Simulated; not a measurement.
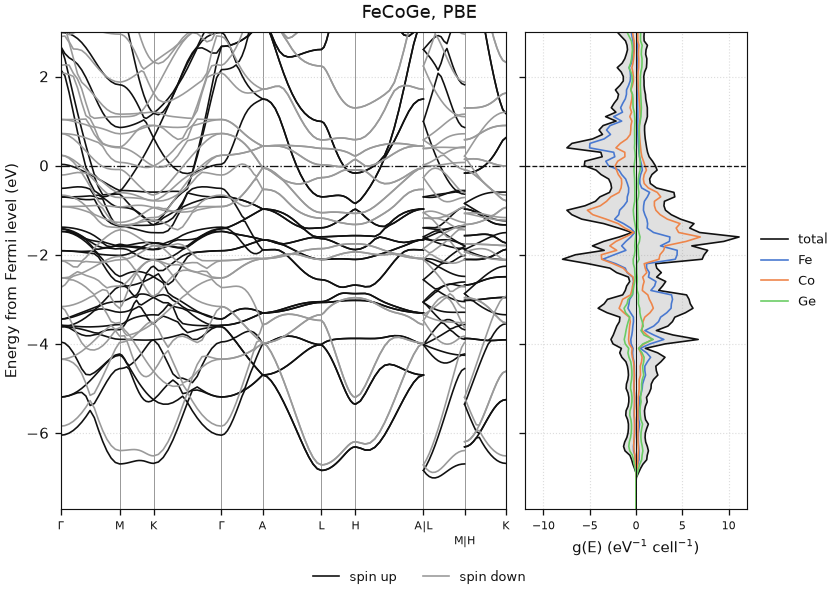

Band structure and density of states of FeCoGe, space group P6_3/mmc, 6 atoms in the cell. Computed with an electronic-structure code: DFT PBE, scalar-relativistic, plane waves, PAW, spin-polarised, 12×12×8 k mesh, 420 eV cutoff, Gaussian smearing of 0.1 eV. Energies are counted from the Fermi level. The partial curves are projected on Löwdin-orthogonalised atomic shells. Spin-down states are drawn negative.

A metal: bands cross the Fermi level along this path. At H the nearest levels lie 0.10 eV below and 0.14 eV above the Fermi level. The density of states at the Fermi level is about 6.4 per eV and cell (mean within 0.25 eV), or 1.1 per atom. By projected weight, the states within 0.3 eV of the Fermi level are Co (45 %) and Fe (45 %).

Time and hardware: a run of the calculation behind this (2 SCF iterations) took 4.7 min on one thread of Intel Xeon Platinum 8259CL (Skylake/Cascade Lake). Shared host; development build.
